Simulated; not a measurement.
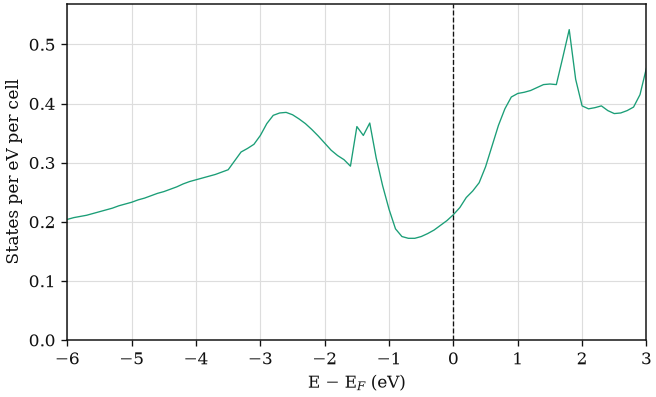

Density of states. Energies are counted from the Fermi level.

Calculation on Mg, space group I4/mmm (No. 139), 1 atom in the primitive cell; a = 3.672 Å, c = 3.359 Å (tetragonal axes).

Level of theory: PBE0, SPMS NC, no spin polarisation, no spin-orbit coupling, 8×8×8 k mesh in the self-consistent step, 762 eV cutoff, Gaussian smearing of 0.1 eV.

> What is the density of states at the Fermi level?

It is a metal. The density of states at the Fermi level is about 0.21 per eV and cell (mean within 0.25 eV).

The density of states comes from the program's own step for it, whose mesh and broadening can differ from those of the self-consistent step. The potentials were made for another functional. The k mesh is thin for exact exchange. Unscreened exact exchange wrongly thins out the states at the Fermi level of a metal. This isn't the form of Mg at room conditions, which is hcp. The k mesh is thin for a density of states, so fine features aren't converged.

Cost: the run behind this took 45 s on 2 threads of Arm Neoverse N1. The host was shared with other jobs. The program was a development build.
